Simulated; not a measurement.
# Ga16O23 (cell with a defect): what the fields show

```xyz
39
Lattice="-4.8291 -1.5416 -5.7152 -6.2271 4.6249 -0.0062 1.3980 6.1665 -5.7089" Properties=species:S:1:pos:R:3 pbc="T T T"
Ga   -6.5544    6.1682   -7.5465
Ga   -6.3328    3.0979   -7.5078
Ga   -1.5375    1.5400   -1.7924
Ga   -6.3330    9.2339   -7.5156
Ga   -3.2704   -0.0062   -3.9111
Ga   -8.1512    7.7194   -9.6611
Ga   -3.3007    6.1515   -3.9303
Ga   -3.2877    3.0802   -3.9126
Ga   -6.2195    4.6196   -4.5412
Ga   -6.2234    1.5339   -4.5237
Ga   -4.8447    4.6331  -10.2461
Ga   -6.2260    7.7019   -4.5363
Ga   -3.5085    1.5978   -6.8742
Ga   -4.8372    4.5636   -1.1937
Ga   -3.4773    7.4575   -6.9008
Ga   -3.4606    4.8755   -6.9027
O    -4.4047    3.2087   -7.1783
O    -5.8220    6.1513   -1.4669
O    -4.3938    9.1394   -7.1821
O    -3.8503    6.1588   -9.8508
O     0.9683    4.6304   -4.2478
O    -5.2271    6.1601   -4.2779
O    -5.2360    3.0804   -4.2438
O    -7.5764    4.6106   -3.2362
O    -6.2008    7.6583   -8.9255
O    -6.2050    4.6685   -8.9161
O    -1.3538    3.0947   -3.2188
O    -8.3691    6.1713   -8.2073
O    -3.4385    4.6276   -2.4766
O    -3.4285    1.5416   -2.4973
O    -2.0235    4.6114   -8.2113
O    -2.9682    7.7038   -5.0788
O    -2.9396    4.6215   -5.0822
O    -2.9647    1.5402   -5.0975
O    -9.1780    3.0819   -5.1123
O    -0.4581    6.1543   -6.3311
O    -6.6435    7.6639   -6.3488
O    -6.6636    4.6647   -6.3477
O    -6.6491    1.5534   -6.3296
```

The program warned that a starting moment wasn't kept; spin-polarised, but the moments vanished.

The calculation used DFT PBE, scalar-relativistic, plane waves, PAW.

In a PAW calculation such maps are meaningful between the atoms, not at the nuclei.

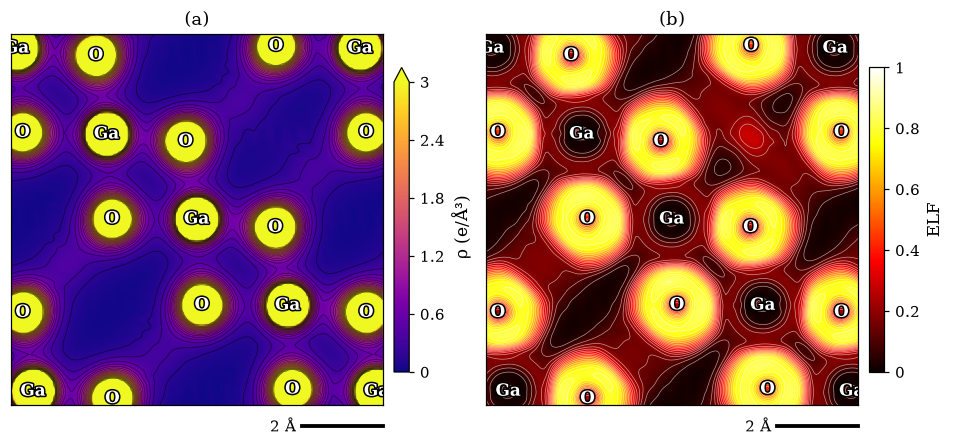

Figure 1. (a) valence pseudo-density; (b) electron localisation function on the (110) plane of the calculation cell.

Interpret the plot.

The section cuts through Ga and O sites. Atoms just off the plane (Ga, 0.9 Å away) can leave unmarked features too. Ga–O (1.95 Å): the density is about 0.66 e/Å³ at the midpoint; the ELF peaks at about 0.85 in the valence shell of O, 0.6 Å from its nucleus, and is about 0.35 at the midpoint. Ga–O (1.97 Å): ρ at the midpoint is about 0.62 e/Å³; the ELF peaks at about 0.85 in the valence shell of O, 0.6 Å from its nucleus, and is about 0.35 at the midpoint. Ga–O (2.10 Å): the density is about 0.5 e/Å³ at the midpoint; the ELF peaks at about 0.85 in the valence shell of O, 0.7 Å from its nucleus, and is about 0.30 at the midpoint: no localised pair shows between them. Between the atoms the lowest density in this plane is 0.02 e/Å³.

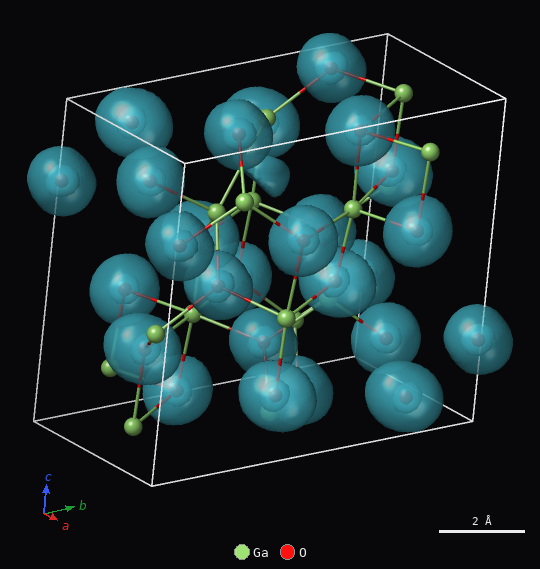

Figure 2. Isosurface of the ELF at 0.7 (cyan), seen slightly off an axis. Core shells and regions of very low density are left out. Sticks mark near contacts.

Describe the localisation domains.

The ELF exceeds this value in 23 regions wrapped around O (the valence shell of each) and one pocket between the atoms, centred on no nucleus (multi-centre or interstitial), counted in one cell of 39 atoms. Any copies at cell faces, edges or corners count once. Profiles from the grid: Ga–O (1.85 Å): the ELF peaks at about 0.80 in the valence shell of O, 0.6 Å from its nucleus, and is about 0.40 at the midpoint. Ga–Ga (2.58 Å): the ELF peaks at about 0.75 between the atoms.

Does the calculation make it a metal, or give it a gap?

It is gapped, with a Kohn–Sham gap of 2.5 eV on the k-point mesh, an upper bound to the gap of this method.

Run time: the PBE relaxation behind this (39 atoms in its input) needed 3.2 min of wall time on 8 threads of Arm Neoverse V1, with a peak memory of 3.5 GiB. Command: `dft run input.yaml --threads 8 --pin off --max-ram 16384MiB --backend cpu --events-out ev --progress --plain --runs-dir out`. The host was shared, so the time is rough. The program was a development build.
